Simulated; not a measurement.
GaP: geometry relaxation

System: GaP (F-43m, 2 atoms in the cell).
Method: DFT PBEsol, scalar-relativistic, plane waves, PAW, no spin polarisation.

The structure derives from a Materials Project entry. Figures and captions count atoms from 1; the log counts them from 0 in places.

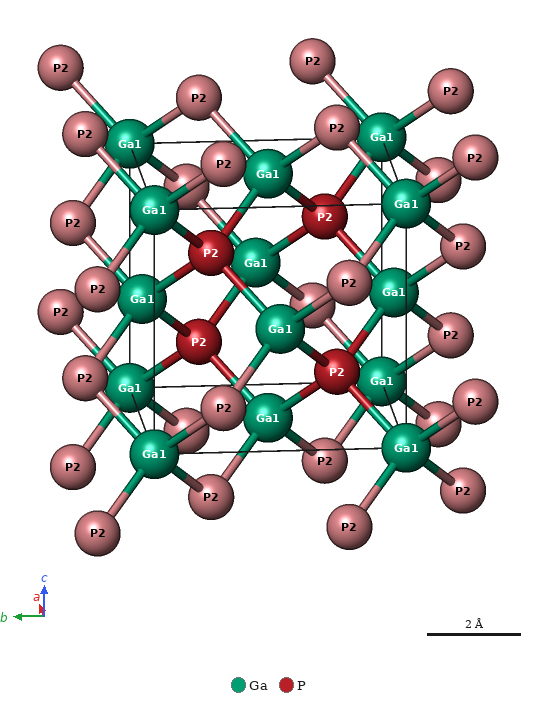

*The structure as given in the input (ball-and-stick view of the cell 4 times as large as that of the calculation, set on its symmetry axes, seen at an oblique angle; neighbours outside the cell are drawn fainter; atoms are numbered from 1 in the order of the input).*

**Results in brief**

| quantity | value |
| --- | --- |
| outcome | converged |
| space group (tolerance 0.01 Å) | F-43m (216) |
| electrons treated | 18 |
| free energy | −4484.0548 eV |
| Fermi energy | 7.829 eV |
| gap on the k-point mesh | 1.50 eV |
| pressure | 0.00 GPa |
| final volume | 40.21 Å³ |
| largest force (length of the vector) at the end | under 0.001 eV/Å |
| final cell | a = 3.846 Å, b = 3.846 Å, c = 3.846 Å, α = 60.00°, β = 60.00°, γ = 60.00° |
| hardware | 4 threads of Intel Xeon @ 2.70GHz, 189 GiB of memory available, shared host |
| wall time | 5.5 s (CPU time 17 s) |
| peak memory | 0.37 GiB |

**The input**
```yaml
crystal:
  lattice:
    - [0.0, 2.72581249, 2.72581249]
    - [2.72581249, 0.0, 2.72581249]
    - [2.72581249, 2.72581249, 0.0]
  atoms:
    - { symbol: Ga, position: [0.0, 0.0, 0.0] }
    - { symbol: P, position: [0.75, 0.75, 0.75] }
basis:
  ecutwfc: 420
kpoints:
  mp_grid: { grid: [8, 8, 8] }
hamiltonian:
  xc: pbesol
scf:
  occupations: { method: gaussian, width: 0.02 }
output:
  forces: true
  stress: true
  eigenvalues: true
  write_density: true
  write_potential: true
  elf: true
  volumetric_format: npy
relax:
  adjacent_minimum: "off"
  f_tol: 0.005
  max_steps: 80
  cell: { stress_tol: 0.05 }
```

Run as:
```bash
dft run input.yaml --threads 4 --pin off --max-ram 8192MiB --backend cpu --events-out ev --progress --plain --runs-dir out
```

**What the program printed**
```
Engine: dft, x86_64-unknown-linux-gnu
Pseudopotentials: kind: paw
Pseudopotential: Ga, paw, valence charge 13, recommended cutoff 420 eV (normal), Ga.paw
Pseudopotential: P, paw, valence charge 5, recommended cutoff 420 eV (normal), P.paw
Functional definition: PBEsol
  exchange = pbesol_x
  correlation = pbesol_c
Crystal: 2 atoms, lattice volume = 40.506 Å³
Basis set: ecut = 420 eV, 749 PW (Γ), exchange–correlation on 54×54×54 points (8 copies of the dense FFT grid, shifted against one another)
Bands: 13, of which v1, the nominal top of the filled ones, is band 9 counted from 1 (8 counted from 0)
Symmetry: 24 space group operations
Space group: F-43m (ITA 216), of the structure as read, at distance tolerance 3.4e-5 Å
k-points: 29 of 512 (time reversal used)
Non-local potential: Ga, projectors of the file, l = 0: 2, l = 1: 2, l = 2: 3, l = 3: 1
Non-local potential: P, projectors of the file, l = 0: 2, l = 1: 2, l = 2: 2
PAW form: soft (Blöchl's): semilocal exchange-correlation on the pseudo side does not see the compensation charge
PAW frozen core: Ga, regenerated for the run's functional, and the local potential with it (the file was generated under x = pbe(κ = 0.804, μ = 0.2195149727645171), c = pbe(β = 0.06672455060314922))
PAW frozen core: P, regenerated for the run's functional, and the local potential with it (the file was generated under x = pbe(κ = 0.804, μ = 0.2195149727645171), c = pbe(β = 0.06672455060314922))
PAW one-centre angular grid: Ga, 590 points (default); XC on 64 Gauss nodes
PAW one-centre angular grid: P, 110 points (default); XC on 64 Gauss nodes
Initial density: superposition of atomic densities (neutral atoms: chi_scale 0, normalization atom), corrected by the library's trained network
Initial wavefunctions: pseudopotential atomic-orbital guess
Functional: x = pbesol(κ = 0.804, μ = 0.12345679012345678), c = pbesol(β = 0.046)
SCF iter   1: F=—  HF=-4484.059242 eV  |F-HF|=—  |Δ(HF+E_count)|=         —  Δρ=4.44e-3  dr2=1.31e-2  ethr=1.77e-3  ⟨swp⟩=6.7  Hψ=2571  notcnv=0
preconditioner: auto → none  [insulator: Δε(μ)=1.453 eV  Ē_g=15.432 eV  σ=0.020 eV  W_gap=1.00  n_scr=14 (ndim 8)  ℏωp=24.8 eV  f_vac=0.013  D(μ)=0.00/eV (n_scr^D=0)  ε∞_Penn≈3.6]
SCF iter   2: F=—  HF=-4484.054387 eV  |F-HF|=—  |Δ(HF+E_count)|=   4.86e-3  Δρ=1.70e-3  dr2=9.48e-4  ethr=7.27e-5  ⟨swp⟩=3.0  Hψ=859  notcnv=0
SCF iter   3: F=—  HF=-4484.054230 eV  |F-HF|=—  |Δ(HF+E_count)|=   1.57e-4  Δρ=5.06e-4  dr2=1.17e-4  ethr=5.27e-6  ⟨swp⟩=2.0  Hψ=754  notcnv=0
SCF iter   4: F=—  HF=-4484.054202 eV  |F-HF|=—  |Δ(HF+E_count)|=   2.78e-5  Δρ=2.51e-4  dr2=1.77e-5  ethr=6.49e-7  ⟨swp⟩=2.0  Hψ=636  notcnv=0
SCF iter   5: F=—  HF=-4484.054212 eV  |F-HF|=—  |Δ(HF+E_count)|=   1.01e-5  Δρ=3.82e-5  dr2=3.22e-7  ethr=9.83e-8  ⟨swp⟩=2.0  Hψ=469  notcnv=0
SCF iter   6: F=-4484.054213 eV  HF=-4484.054213 eV  |F-HF|=1.48e-8  |Δ(HF+E_count)|=   3.55e-7  Δρ=8.18e-6  dr2=1.55e-8  ethr=5.56e-10  ⟨swp⟩=10.9  Hψ=2915  notcnv=0
SCF 1 converged in 6 iterations: F = -4484.054213 eV  dr2 = 1.55e-8
  greatest PAW one-centre occupation: 0.994 electrons in one spin orbital (limit 2), on the Ga atom at site 0 (counted from 0), in its partial waves of l = 2
relax step   1: F+E_penalty+E_count = -4484.05421284 eV  Δ(F+E_penalty+E_count) = +0.000e0 eV  max|allowed force component| = 2.591e-16 eV/Å  Δτ_max = 0.0000 Å  P = -0.607 GPa  Ω = 40.506 Å³  (6 SCF iters, dr2 threshold 1.00e-7 eV, accepted)
Crystal: 2 atoms, lattice volume = 40.301 Å³
Initial density: handed on by an earlier stage of this run
Initial wavefunctions: those handed on with the density
iter 1 solved again at ethr=2.01e-7 eV; its pass at ethr=3.10e-3 eV (dr2=3.63e-5 eV) is discarded
SCF iter   1: F=—  HF=-4484.054781 eV  |F-HF|=—  |Δ(HF+E_count)|=         —  Δρ=2.63e-4  dr2=3.94e-5  ethr=2.01e-7  ⟨swp⟩=2.4  Hψ=2653  notcnv=0
preconditioner: auto → none  [insulator: Δε(μ)=1.508 eV  Ē_g=15.465 eV  σ=0.020 eV  W_gap=1.00  n_scr=14 (ndim 8)  ℏωp=24.8 eV  f_vac=0.004  D(μ)=0.00/eV (n_scr^D=0)  ε∞_Penn≈3.6]
SCF iter   2: F=—  HF=-4484.054772 eV  |F-HF|=—  |Δ(HF+E_count)|=   9.74e-6  Δρ=1.01e-4  dr2=4.10e-6  ethr=2.01e-7  ⟨swp⟩=2.0  Hψ=506  notcnv=0
SCF iter   3: F=—  HF=-4484.054771 eV  |F-HF|=—  |Δ(HF+E_count)|=   1.06e-7  Δρ=3.97e-5  dr2=5.59e-7  ethr=2.28e-8  ⟨swp⟩=2.7  Hψ=651  notcnv=0
SCF iter   4: F=-4484.054771 eV  HF=-4484.054771 eV  |F-HF|=4.81e-8  |Δ(HF+E_count)|=   2.21e-8  Δρ=1.01e-5  dr2=2.71e-8  ethr=1.11e-9  ⟨swp⟩=10.9  Hψ=2967  notcnv=0
SCF 2 converged in 4 iterations: F = -4484.054771 eV  dr2 = 2.71e-8
relax step   2: F+E_penalty+E_count = -4484.05477138 eV  Δ(F+E_penalty+E_count) = -5.585e-4 eV  max|allowed force component| = 5.089e-17 eV/Å  Δτ_max = 0.0000 Å  P = -0.183 GPa  Ω = 40.301 Å³  energy of the carried Pulay correction = +5.192e-5 eV  (4 SCF iters, dr2 threshold 2.00e-7 eV, accepted)
Crystal: 2 atoms, lattice volume = 40.213 Å³
iter 1 solved again at ethr=3.78e-8 eV; its pass at ethr=3.10e-3 eV (dr2=6.80e-6 eV) is discarded
SCF iter   1: F=—  HF=-4484.054846 eV  |F-HF|=—  |Δ(HF+E_count)|=         —  Δρ=1.14e-4  dr2=7.34e-6  ethr=3.78e-8  ⟨swp⟩=2.4  Hψ=2613  notcnv=0
preconditioner: auto → none  [insulator: Δε(μ)=1.501 eV  Ē_g=15.476 eV  σ=0.020 eV  W_gap=1.00  n_scr=14 (ndim 8)  ℏωp=24.8 eV  f_vac=0.004  D(μ)=0.00/eV (n_scr^D=0)  ε∞_Penn≈3.6]
SCF iter   2: F=—  HF=-4484.054844 eV  |F-HF|=—  |Δ(HF+E_count)|=   1.82e-6  Δρ=4.64e-5  dr2=8.27e-7  ethr=3.78e-8  ⟨swp⟩=2.0  Hψ=483  notcnv=0
SCF iter   3: F=—  HF=-4484.054844 eV  |F-HF|=—  |Δ(HF+E_count)|=   3.41e-8  Δρ=1.57e-5  dr2=9.61e-8  ethr=4.59e-9  ⟨swp⟩=2.3  Hψ=562  notcnv=0
SCF iter   4: F=-4484.054844 eV  HF=-4484.054844 eV  |F-HF|=1.03e-8  |Δ(HF+E_count)|=   6.30e-9  Δρ=4.52e-6  dr2=5.55e-9  ethr=4.66e-10  ⟨swp⟩=9.1  Hψ=2608  notcnv=0
SCF 3 converged in 4 iterations: F = -4484.054844 eV  dr2 = 5.55e-9
relax step   3: F+E_penalty+E_count = -4484.05484382 eV  Δ(F+E_penalty+E_count) = -7.243e-5 eV  max|allowed force component| = 6.939e-17 eV/Å  Δτ_max = 0.0000 Å  P = +0.002 GPa  Ω = 40.213 Å³  energy of the carried Pulay correction = +7.431e-5 eV  (4 SCF iters, dr2 threshold 8.39e-8 eV, accepted)
Initial wavefunctions: pseudopotential atomic-orbital guess (no wavefunctions were taken with the density)
iter 1 solved again at ethr=1.30e-6 eV; its pass at ethr=3.10e-3 eV (dr2=2.34e-4 eV) is discarded
SCF iter   1: F=—  HF=-4484.054766 eV  |F-HF|=—  |Δ(HF+E_count)|=         —  Δρ=8.33e-6  dr2=6.43e-9  ethr=1.30e-6  ⟨swp⟩=3.0  Hψ=3479  notcnv=0
eigensolver tolerance schedule: the retry pair's looser diagonalisation over-reported the residual by 36428.27 of it (diagonalisation noise at an unbounded share of the residual, at the tolerance the schedule requests for it); recorded, not acted on — ethr = c·dr2/N_el stays at c = 1.0e-1
preconditioner: auto → none  [insulator: Δε(μ)=1.500 eV  Ē_g=15.476 eV  σ=0.020 eV  W_gap=1.00  n_scr=14 (ndim 8)  ℏωp=24.8 eV  f_vac=0.005  D(μ)=0.00/eV (n_scr^D=0)  ε∞_Penn≈3.6]
SCF iter   2: F=—  HF=-4484.054764 eV  |F-HF|=—  |Δ(HF+E_count)|=   2.42e-6  Δρ=7.54e-6  dr2=1.05e-8  ethr=3.57e-11  ⟨swp⟩=3.8  Hψ=937  notcnv=0
SCF iter   3: F=—  HF=-4484.054764 eV  |F-HF|=—  |Δ(HF+E_count)|=   1.17e-9  Δρ=2.30e-6  dr2=8.09e-10  ethr=3.57e-11  ⟨swp⟩=2.0  Hψ=662  notcnv=0
SCF iter   4: F=—  HF=-4484.054764 eV  |F-HF|=—  |Δ(HF+E_count)|=  5.15e-10  Δρ=3.52e-7  dr2=3.61e-11  ethr=4.50e-12  ⟨swp⟩=2.0  Hψ=649  notcnv=0
SCF iter   5: F=-4484.054764 eV  HF=-4484.054764 eV  |F-HF|=9.09e-13  |Δ(HF+E_count)|=  3.64e-12  Δρ=7.29e-8  dr2=1.07e-12  ethr=1.00e-12  ⟨swp⟩=6.8  Hψ=1901  notcnv=0
SCF 4 converged in 5 iterations: F = -4484.054764 eV  dr2 = 1.07e-12
relax step   4: F+E_penalty+E_count = -4484.05476350 eV  Δ(F+E_penalty+E_count) = +8.031e-5 eV  max|allowed force component| = 6.072e-17 eV/Å  Δτ_max = 0.0000 Å  P = +0.001 GPa  Ω = 40.213 Å³  stress off target by 1.10e-3 GPa  SCF on the basis re-selected at this cell (its energy is not comparable with the rows above)  (5 SCF iters)
```

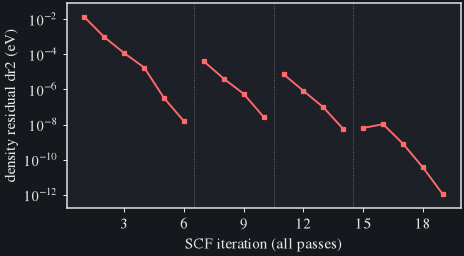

*Convergence of the self-consistent field: density residual dr2 against the SCF iteration. The dotted lines part the SCF passes of the relaxation: geometry steps, rejected trials and re-solves on a re-selected basis.*

The passes take 6, 4, 4 and 5 iterations.

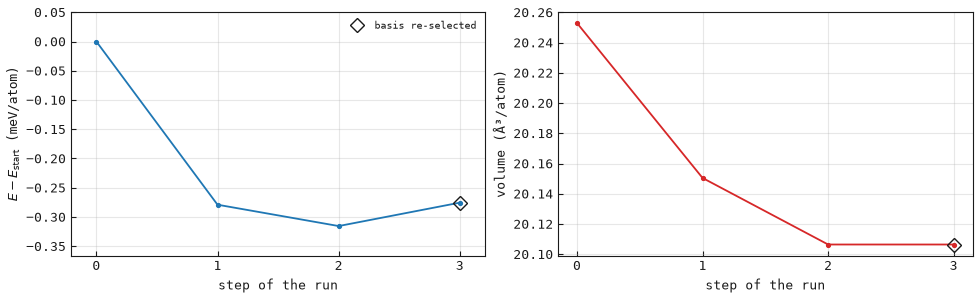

*Progress of the relaxation, step by step (the first geometry is step 0 here and step 1 in the log).*

The energy falls by 0.3 meV per atom in 2 geometry steps. All forces vanish by symmetry, so only the cell relaxes. The pressure goes from −0.61 to 0.00 GPa. The atoms keep their places relative to the cell (all moves are under 0.005 Å). Cell: a = b = c 5.452 → 5.438 Å (−0.2 %). Volume −0.7 %. Among the contacts that change: Ga1–P2 2.361 → 2.355 Å. The space group stays F-43m (No. 216). A last SCF at the same geometry on a re-selected plane-wave basis shifts the energy by +0.0 meV per atom. (Atoms are counted from 1 in the order of the input.)

```
basis re-selected at this cell: Δ(F+E_penalty+E_count) = +8.031e-5 eV, ΔP = -0.001 GPa vs the last step (what re-selecting the basis moved, of the pressure what is left beyond the Pulay correction that the steps carried, after the strain that the cell walked since its last selection, with what the two solves' SCF thresholds leave and, on support functions, any second-order correction that the steps lacked; it is no measure of the basis error at this ecutwfc). This SCF's stress stands 1.10e-3 GPa from its target on what of the cell is left free (relax.cell.stress_tol is 5.00e-2 GPa) and its largest allowed force component is 6.07e-17 eV/Å (relax.f_tol is 5.00e-3 eV/Å): within both
SCF converged after 5 iterations
Free energy (F): -4484.054764 eV
Harris-Foulkes:  -4484.054764 eV  (|F-HF|=9.09e-13)
Internal energy: -4484.054764 eV  (E = F + TS)
E sigma→0 (E₀):  -4484.054764 eV
Fermi energy:    7.829411 eV
--- Per-component energies (eV) ---
  E_band       = -59.089564
  E_kinetic    = 186.297837
  E_local      = -2197.304056  (includes V_loc(G=0)·N_el)
  E_nonlocal   = 460.094872
  E_hartree    = 1014.896585
  E_xc         = -129.760911
  E_vxc        = -119.126947  (∫ρ·V_xc dr)
  E_paw        = -2503.634420  (= ΣΔE_a)
  E_vpaw       = -418.844332  (= ΣTr[D̂ρ^β])
  E_aug_tail   = -0.000101  (compensation charges beyond the density's cutoff)
  E_ewald      = -1315.553643
  E_core_change = 0.909074  (= ΣΔE_core)
  E_smearing   = -0.000000  (= −TS)
  E_closure    = 0.000000  (closes the sum)
  Σ components = -4484.054764   (vs F -4484.054764, Δ=0.00e0)
--- Forces (eV/Å), atoms counted from 1 ---
  atom   1  Ga    -0.00000000    -0.00000000     0.00000000
  atom   2  P      0.00000000     0.00000000    -0.00000000
  max |Σ_I F_I| component: 8.33e-17 eV/Å
--- Stress (GPa, compression-positive) ---
        0.001098      -0.000000      -0.000000
       -0.000000       0.001098      -0.000000
       -0.000000       0.000000       0.001098
  P = ⅓ Tr σ = 0.0011 GPa (0.011 kbar)
--- Band table (eV; the first three rows and the last of 29) ---
  k-point 0: bands = ["-7.4866", "-7.4866", "-7.4866", "-7.3845", "-7.3845", "-5.4913", "7.0793", "7.0793", "7.0793", "8.8773", "10.8952", "10.8952", "10.8952"]
  k-point 1: bands = ["-7.5009", "-7.4818", "-7.4818", "-7.3846", "-7.3846", "-5.2860", "5.4253", "6.8433", "6.8433", "9.4934", "11.2508", "11.2508", "11.4811"]
  k-point 2: bands = ["-7.5320", "-7.4715", "-7.4715", "-7.3833", "-7.3833", "-4.7040", "3.1514", "6.4022", "6.4022", "9.1736", "11.7576", "11.7576", "13.3629"]
  k-point 28: bands = ["-7.5871", "-7.4472", "-7.4253", "-7.4005", "-7.3756", "-2.3659", "0.4570", "3.4202", "3.5707", "11.6765", "11.9322", "13.0988", "13.1073"]
--- Relaxed structure (3 steps of the walk, 3 accepted, 1 SCFs on fresh bases) ---
  F+E_penalty+E_count = -4484.05476350 eV   max|allowed force component| = 6.072e-17 eV/Å   (the final SCF, on the basis selected at the relaxed cell)
  cell:  # Å, volume = 40.2129 Å³
    - [-1.9871950928292798e-33, 2.7192244523242097, 2.7192244523242097]
    - [2.7192244523242097, 3.0317463595728756e-33, 2.7192244523242097]
    - [2.7192244523242097, 2.7192244523242097, 3.1336538002307874e-33]
  atoms:
    - { symbol: Ga, position: [4.622031693578881e-34, -5.681860616947287e-34, -6.800568924947272e-34] }
    - { symbol: P, position: [0.7500000000000001, 0.7500000000000001, 0.7500000000000001] }
```

**Trajectory as extended XYZ (Å, eV, eV/Å), 4 frames, from step=1 to step=4**
```
2
Lattice="0.0000 2.7258 2.7258 2.7258 0.0000 2.7258 2.7258 2.7258 0.0000" Properties=species:S:1:pos:R:3:forces:R:3 step=1 energy=-4484.05421 pressure_GPa=-0.61
Ga    0.0000    0.0000    0.0000    0.0000   0.0000   0.0000
P     4.0887    4.0887    4.0887    0.0000   0.0000   0.0000
2
Lattice="0.0000 2.7212 2.7212 2.7212 0.0000 2.7212 2.7212 2.7212 0.0000" Properties=species:S:1:pos:R:3:forces:R:3 step=2 energy=-4484.05477 pressure_GPa=-0.18
Ga    0.0000    0.0000    0.0000    0.0000   0.0000   0.0000
P     4.0818    4.0818    4.0818    0.0000   0.0000   0.0000
2
Lattice="0.0000 2.7192 2.7192 2.7192 0.0000 2.7192 2.7192 2.7192 0.0000" Properties=species:S:1:pos:R:3:forces:R:3 step=3 energy=-4484.05484 pressure_GPa=0.00
Ga    0.0000    0.0000    0.0000    0.0000   0.0000   0.0000
P     4.0788    4.0788    4.0788    0.0000   0.0000   0.0000
2
Lattice="0.0000 2.7192 2.7192 2.7192 0.0000 2.7192 2.7192 2.7192 0.0000" Properties=species:S:1:pos:R:3:forces:R:3 step=4 energy=-4484.05476 pressure_GPa=0.00
Ga    0.0000    0.0000    0.0000    0.0000   0.0000   0.0000
P     4.0788    4.0788    4.0788    0.0000   0.0000   0.0000
```

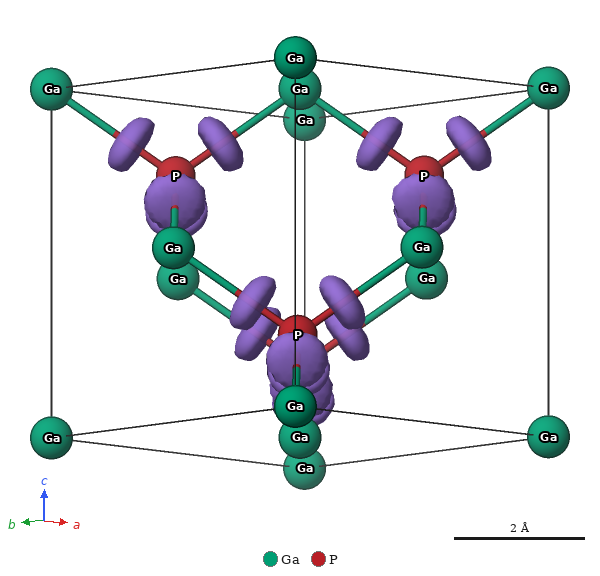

*Isosurface of the electron localisation function at 0.85 (purple), seen at an oblique angle. Only the valence region is drawn (cores and ρ < 0.01 e/Å³ removed). Sticks mark near contacts. The outline is the cell set on symmetry axes.*

The ELF exceeds this value in 16 lobes of the valence shell of P pointing towards Ga, counted in one cell of 8 atoms.  Values along some short contacts: Ga–P (2.35 Å): the ELF is about 0.75 at the midpoint. The fields are those of the smooth PAW valence density.

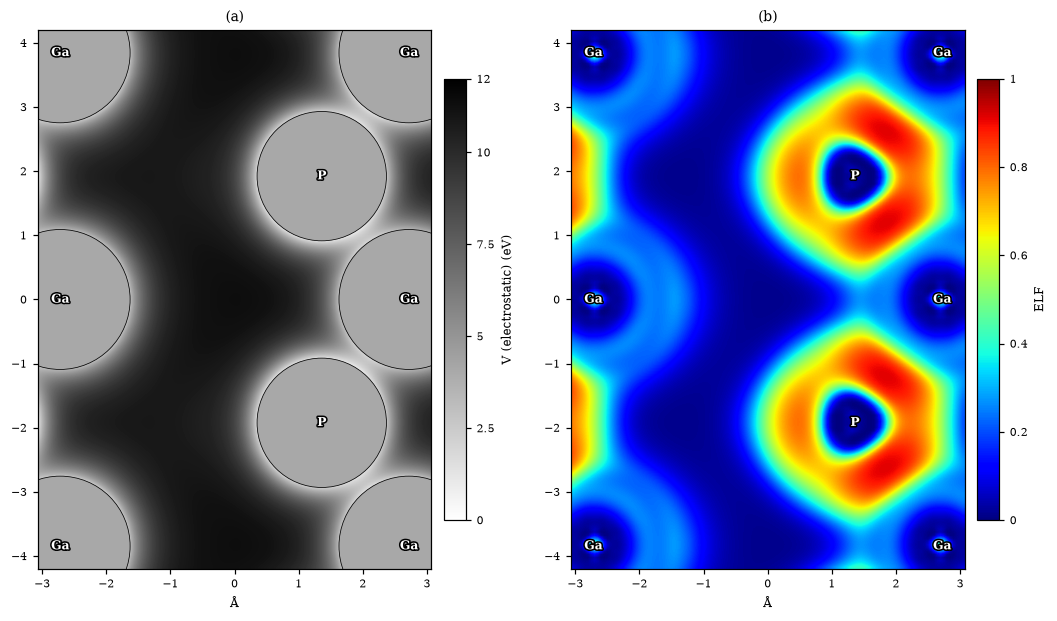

*(a) electrostatic potential (local pseudopotential plus Hartree) felt by an electron; (b) electron localisation function on the (101) plane of the conventional cell. Grey discs, where drawn, cover atomic cores.*

The plane passes through Ga and P nuclei. Ga–P (2.35 Å): the ELF is about 0.75 at the midpoint. The strong features right at Ga lie inside the PAW spheres (semicore, d or f shells) and say nothing about bonding. Outside the cores the potential energy rises away from the atoms and is highest about 2.3 Å from the nearest atoms; outside the discs it spans about 10 eV, and its zero is arbitrary.
